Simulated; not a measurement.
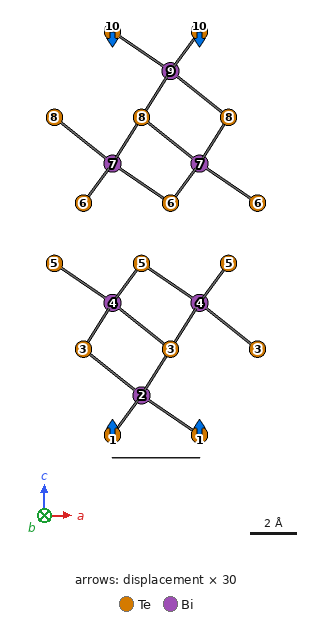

A (0 0 1) slab of Bi$_{2}$Te$_{3}$ as cut from the relaxed bulk. The blue arrows show how the atoms are displaced, magnified 30 times. Style: ball-and-stick. Shown: the cell of the calculation, outlined in the plane, without the vacuum, along the b axis.

Level of theory: DFT PBEsol, scalar-relativistic, plane waves, PAW. (plane-wave cutoff 420 eV; occupations gaussian; no spin polarisation) The k-mesh is chosen for each cell (12×12×12, 9×9×1). Smearing widths differ between the runs.

> What was done to the structure, and with what result?

The atoms of the slab are relaxed at the bulk's in-plane cell. The surface energy (mean of the two faces) falls from 0.09 to 0.09 J/m². The top spacing, between the Te and Bi planes, goes from 1.72 to 1.70 Å (−1.5 %), the bottom one (Te to Bi) from 1.72 to 1.70 Å (−1.5 %). The cell doesn't change. The largest moves relative to the structure's centre, 0.024 Å, are those of Te1 and Te10. Te1 goes along the normal (+c). Largest moves by element: Te 0.024 Å, Bi 0.002 Å. Among the bonded contacts that change: Bi–Te 3.061 → 3.046 to 3.061 Å.

Wall times with 10 atoms in the input, where recorded: PBEsol single point, 52 s; PBEsol relaxation, 2.4 min. They ran on one thread of Intel Xeon 6975P-C (Granite Rapids). Each time covers all that its run computed. The hosts were shared with other jobs. The program was a development build.
